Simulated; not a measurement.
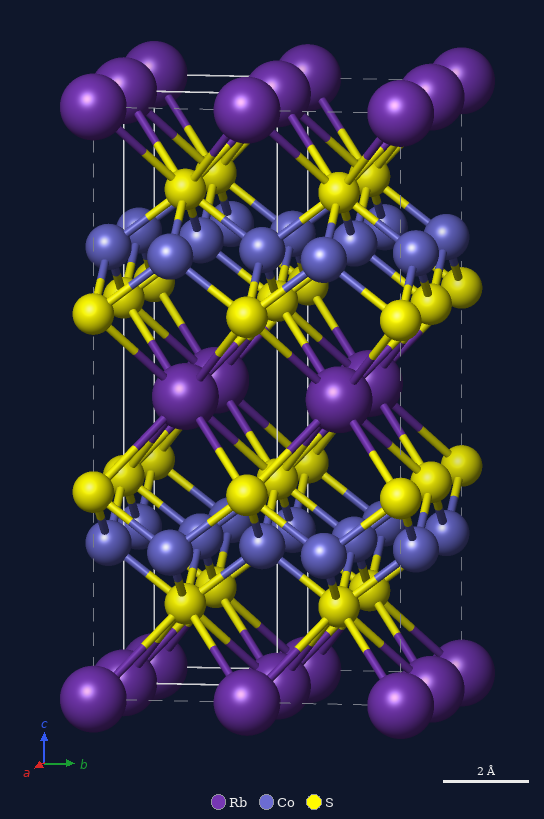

This ball-and-stick model is shown slightly off an axis. The structure is repeated 2×2×1 times; solid lines mark one conventional unit cell.

Give a description of the structure.

Chemical formula RbCo₂S₂. The atoms follow space group I4/mmm (No. 139); the Bravais lattice is body-centred tetragonal. There are 10 atoms in the cell: 2 Rb, 4 Co, 4 S. Each Rb atom is coordinated by eight S in a distorted cubic arrangement at about 3.4 Å. Co bonds to four S in a tetrahedral arrangement at about 2.3 Å. The S atoms are each bonded to four Co and four Rb (about 2.3 Å to Co, 3.4 Å to Rb). Some metal-metal contacts may not be counted. With all bonds counted the structure is a three-dimensional framework. Leaving out the bonds to Rb, what remains is CoS layers parallel to (001).

It goes back to a structure listed in the Materials Project. Earlier steps of the study may have refined or changed the cell and positions. It went into a calculation with the program.

At this level of theory the cell isn't at rest (forces up to 0.7 eV/Å), so its distances can differ from those at equilibrium, the more so the softer the solid.

Timing: a run of the PBE single point behind this (5 atoms in its input) took 29 s (wall time) on one thread of Intel Xeon Platinum 8488C (Sapphire Rapids), with a peak memory of 0.59 GiB. The host was shared with other jobs. The program was a development build.
